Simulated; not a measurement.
**Two runs on WS₂**

System: WS₂ (P3m1, 3 atoms in the cell).
Method of run 1: DFT PBEsol, scalar-relativistic, plane waves, PAW, no spin polarisation.

The structure derives from a Materials Project entry. Text and figures count atoms from 1; the logs count them from 0 in places.

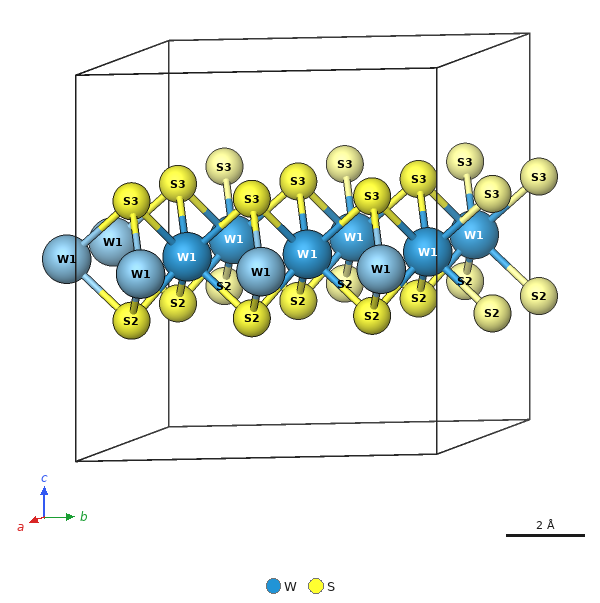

Fig. 1: The input geometry (ball-and-stick view of the 2 × 3 repeat of the cell, with the vacuum cut short, seen slightly off an axis; neighbours outside the cell are drawn fainter; atoms are numbered from 1 in the order of the input). Near neighbours in the crystal (not all of them lie inside the picture): W has 6 S at 2.36 to 2.44 Å; S has 3 W at 2.36 to 2.44 Å.

### Input file, run 1
```yaml
crystal:
  lattice:
    - [3.1457762098, 0.0, 0.0]
    - [-1.5728881049, 2.7243221123, 0.0]
    - [0.0, 0.0, 16.9534209708]
  atoms:
    - { symbol: W, position: [0.3333333333, 0.6666666667, 0.0] }
    - { symbol: S, position: [0.6666666667, 0.3333333333, 0.9112627196] }
    - { symbol: S, position: [0.6666666667, 0.3333333333, 0.0961104236] }
basis:
  ecutwfc: 420
kpoints:
  mp_grid: { grid: [12, 12, 2] }
hamiltonian:
  xc: pbesol
scf:
  occupations: { method: gaussian, width: 0.05 }
output:
  forces: true
  stress: true
  eigenvalues: true
```

Launched with:
```bash
dft run input.yaml --threads 1 --pin off --max-ram 2560MiB --backend cpu --events-out ev --progress --plain --runs-dir out
```

Hardware: 1 thread of Arm Neoverse V2, 24 GiB of memory available, shared host.

### Output, shortened to warnings, some set-up lines, iterations and results (run 1)
```
Basis set: ecut = 420 eV, 2841 PW (Γ), exchange–correlation on 48×48×240 points (8 copies of the dense FFT grid, shifted against one another)
Symmetry: 6 space group operations
k-points: 38 of 288 (time reversal used)
Initial density: superposition of atomic densities (neutral atoms: chi_scale 0, normalization atom), corrected by the library's trained network
[...]
SCF iter   1: F=—  HF=-12028.999720 eV  |F-HF|=—  |Δ(HF+E_count)|=         —  Δρ=5.76e-3  dr2=1.19e-1  ethr=1.77e-3  ⟨swp⟩=9.3  Hψ=4683  notcnv=0
SCF iter   2: F=—  HF=-12029.059553 eV  |F-HF|=—  |Δ(HF+E_count)|=   5.98e-2  Δρ=8.87e-3  dr2=4.94e-1  ethr=4.56e-4  ⟨swp⟩=3.6  Hψ=1657  notcnv=0  recentre
SCF iter   3: F=—  HF=-12028.986642 eV  |F-HF|=—  |Δ(HF+E_count)|=   7.29e-2  Δρ=2.25e-3  dr2=1.16e-2  ethr=4.56e-4  ⟨swp⟩=3.0  Hψ=1210  notcnv=0
SCF iter   4: F=—  HF=-12028.987975 eV  |F-HF|=—  |Δ(HF+E_count)|=   1.33e-3  Δρ=1.47e-3  dr2=5.45e-3  ethr=4.44e-5  ⟨swp⟩=2.2  Hψ=1155  notcnv=0
SCF iter   5: F=—  HF=-12028.989070 eV  |F-HF|=—  |Δ(HF+E_count)|=   1.10e-3  Δρ=5.12e-4  dr2=1.38e-4  ethr=2.10e-5  ⟨swp⟩=2.1  Hψ=767  notcnv=0
SCF iter   6: F=—  HF=-12028.989349 eV  |F-HF|=—  |Δ(HF+E_count)|=   2.78e-4  Δρ=1.54e-4  dr2=1.54e-5  ethr=5.29e-7  ⟨swp⟩=2.2  Hψ=1013  notcnv=0
SCF iter   7: F=—  HF=-12028.989284 eV  |F-HF|=—  |Δ(HF+E_count)|=   6.52e-5  Δρ=1.92e-5  dr2=1.75e-6  ethr=5.92e-8  ⟨swp⟩=2.8  Hψ=1292  notcnv=0
SCF iter   8: F=-12028.989283 eV  HF=-12028.989283 eV  |F-HF|=3.30e-8  |Δ(HF+E_count)|=   2.50e-7  Δρ=5.59e-6  dr2=2.79e-8  ethr=3.85e-10  ⟨swp⟩=7.0  Hψ=4066  notcnv=0
SCF 1 converged in 8 iterations: F = -12028.989283 eV  dr2 = 2.79e-8
SCF converged after 8 iterations
Free energy (F): -12028.989283 eV
Harris-Foulkes:  -12028.989283 eV  (|F-HF|=3.30e-8)
Internal energy: -12028.989283 eV  (E = F + TS)
E sigma→0 (E₀):  -12028.989283 eV
Fermi energy:    1.328026 eV
--- Per-component energies (eV) ---
  E_band       = -464.056987
  E_kinetic    = 667.120088
  E_local      = -12643.174453  (includes V_loc(G=0)·N_el)
  E_nonlocal   = 60.333671
  E_hartree    = 6002.002565
  E_xc         = -458.668936
  E_vxc        = -414.901803  (∫ρ·V_xc dr)
  E_paw        = -9604.554994  (= ΣΔE_a)
  E_vpaw       = -137.443356  (= ΣTr[D̂ρ^β])
  E_aug_tail   = -0.000063  (compensation charges beyond the density's cutoff)
  E_ewald      = 3947.607147
  E_core_change = 0.345691  (= ΣΔE_core)
  E_smearing   = -0.000000  (= −TS)
  E_closure    = -0.000000  (closes the sum)
  Σ components = -12028.989283   (vs F -12028.989283, Δ=0.00e0)
--- Forces (eV/Å), atoms counted from 1 ---
  atom   1  W      0.00000000     0.00000000     2.08867727
  atom   2  S     -0.00000000    -0.00000000    -1.11416495
  atom   3  S     -0.00000000    -0.00000000    -0.97452601
  max |Σ_I F_I| component: 1.37e-5 eV/Å
--- Stress (GPa, compression-positive) ---
        0.163974      -0.000000      -0.000000
       -0.000000       0.163974       0.000000
       -0.000000       0.000000       0.097272
  P = ⅓ Tr σ = 0.1417 GPa (1.417 kbar)
```

For run 2 the input was changed thus:
```diff
+  initial_density: { chi_scale: 0.1 }
```

Predict how the results change.

Both reach the same energy, so the change doesn't alter the result. The SCF takes 9 iterations against 8. The two runs start from different initial densities, which also moves the count.

### Output, shortened to warnings, some set-up lines, iterations and results (run 2)
```
Basis set: ecut = 420 eV, 2841 PW (Γ), exchange–correlation on 48×48×240 points (8 copies of the dense FFT grid, shifted against one another)
Symmetry: 6 space group operations
k-points: 38 of 288 (time reversal used)
Initial density: superposition of atomic densities (chi_scale 0.1, normalization cell, long waves kept (reshape's long-wave potential 0.15 eV rms))
[...]
SCF iter   1: F=—  HF=-12029.494034 eV  |F-HF|=—  |Δ(HF+E_count)|=         —  Δρ=2.51e-2  dr2=1.85e0  ethr=3.10e-3  ⟨swp⟩=9.6  Hψ=4751  notcnv=0
SCF iter   2: F=—  HF=-12029.441121 eV  |F-HF|=—  |Δ(HF+E_count)|=   5.29e-2  Δρ=2.23e-2  dr2=2.90e0  ethr=3.10e-3  ⟨swp⟩=4.3  Hψ=1695  notcnv=0
SCF iter   3: F=—  HF=-12029.089080 eV  |F-HF|=—  |Δ(HF+E_count)|=   3.52e-1  Δρ=1.22e-2  dr2=7.47e-1  ethr=3.10e-3  ⟨swp⟩=4.1  Hψ=1455  notcnv=0
SCF iter   4: F=—  HF=-12029.014799 eV  |F-HF|=—  |Δ(HF+E_count)|=   7.43e-2  Δρ=7.04e-3  dr2=1.76e-1  ethr=2.87e-3  ⟨swp⟩=2.5  Hψ=1068  notcnv=0
SCF iter   5: F=—  HF=-12028.990493 eV  |F-HF|=—  |Δ(HF+E_count)|=   2.43e-2  Δρ=4.00e-3  dr2=1.05e-2  ethr=6.76e-4  ⟨swp⟩=2.6  Hψ=973  notcnv=0
SCF iter   6: F=—  HF=-12028.989401 eV  |F-HF|=—  |Δ(HF+E_count)|=   1.09e-3  Δρ=9.73e-4  dr2=9.50e-4  ethr=4.03e-5  ⟨swp⟩=2.2  Hψ=939  notcnv=0
SCF iter   7: F=—  HF=-12028.989359 eV  |F-HF|=—  |Δ(HF+E_count)|=   4.17e-5  Δρ=2.00e-4  dr2=2.97e-5  ethr=3.66e-6  ⟨swp⟩=2.3  Hψ=1026  notcnv=0
SCF iter   8: F=—  HF=-12028.989284 eV  |F-HF|=—  |Δ(HF+E_count)|=   7.56e-5  Δρ=5.57e-5  dr2=6.10e-6  ethr=1.14e-7  ⟨swp⟩=2.1  Hψ=1072  notcnv=0
SCF iter   9: F=-12028.989283 eV  HF=-12028.989283 eV  |F-HF|=2.44e-9  |Δ(HF+E_count)|=   9.10e-8  Δρ=1.04e-5  dr2=6.26e-8  ethr=3.85e-10  ⟨swp⟩=7.6  Hψ=4328  notcnv=0
SCF 1 converged in 9 iterations: F = -12028.989283 eV  dr2 = 6.26e-8
SCF converged after 9 iterations
Free energy (F): -12028.989283 eV
Harris-Foulkes:  -12028.989283 eV  (|F-HF|=2.44e-9)
Internal energy: -12028.989283 eV  (E = F + TS)
E sigma→0 (E₀):  -12028.989283 eV
Fermi energy:    1.327768 eV
--- Per-component energies (eV) ---
  E_band       = -464.063055
  E_kinetic    = 667.120884
  E_local      = -12643.184010  (includes V_loc(G=0)·N_el)
  E_nonlocal   = 60.334056
  E_hartree    = 6002.011254
  E_xc         = -458.669082
  E_vxc        = -414.901977  (∫ρ·V_xc dr)
  E_paw        = -9604.555159  (= ΣΔE_a)
  E_vpaw       = -137.443109  (= ΣTr[D̂ρ^β])
  E_aug_tail   = -0.000063  (compensation charges beyond the density's cutoff)
  E_ewald      = 3947.607147
  E_core_change = 0.345691  (= ΣΔE_core)
  E_smearing   = -0.000000  (= −TS)
  E_closure    = 0.000000  (closes the sum)
  Σ components = -12028.989283   (vs F -12028.989283, Δ=0.00e0)
--- Forces (eV/Å), atoms counted from 1 ---
  atom   1  W      0.00000000     0.00000000     2.08868568
  atom   2  S     -0.00000000    -0.00000000    -1.11415090
  atom   3  S     -0.00000000    -0.00000000    -0.97453268
  max |Σ_I F_I| component: 2.10e-6 eV/Å
--- Stress (GPa, compression-positive) ---
        0.163861       0.000000      -0.000000
        0.000000       0.163861       0.000000
       -0.000000       0.000000       0.097277
  P = ⅓ Tr σ = 0.1417 GPa (1.417 kbar)
```

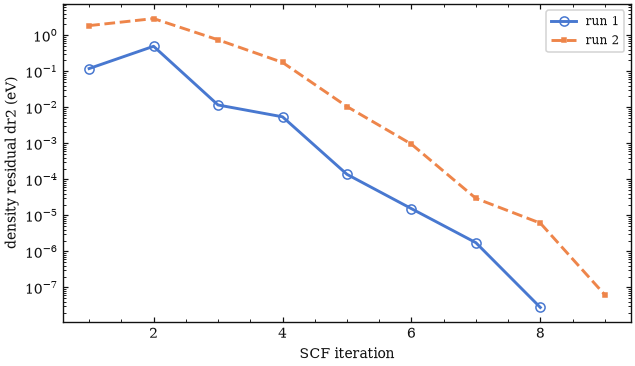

Fig. 2: Convergence of the two runs: density residual dr2 against the SCF iteration. Run 1 takes 8 iterations in all, and run 2 takes 9.

### The two runs side by side

| quantity | run 1 | run 2 |
| --- | --- | --- |
| outcome | converged | converged |
| free energy per atom (eV) | −4009.6631 | −4009.6631 |
| gap on the mesh (eV) | 1.94 | 1.94 |
| pressure (GPa) | 0.14 | 0.14 |
| largest force (eV/Å) | 2.089 | 2.089 |
| SCF iterations | 8 | 9 |
| irreducible k-points | 38 | 38 |
| plane waves at Γ | 2841 | 2841 |
| wall time (shared host) | 6.7 s | 7.2 s |

For both runs: Spin–orbit coupling is left out, which matters for W.
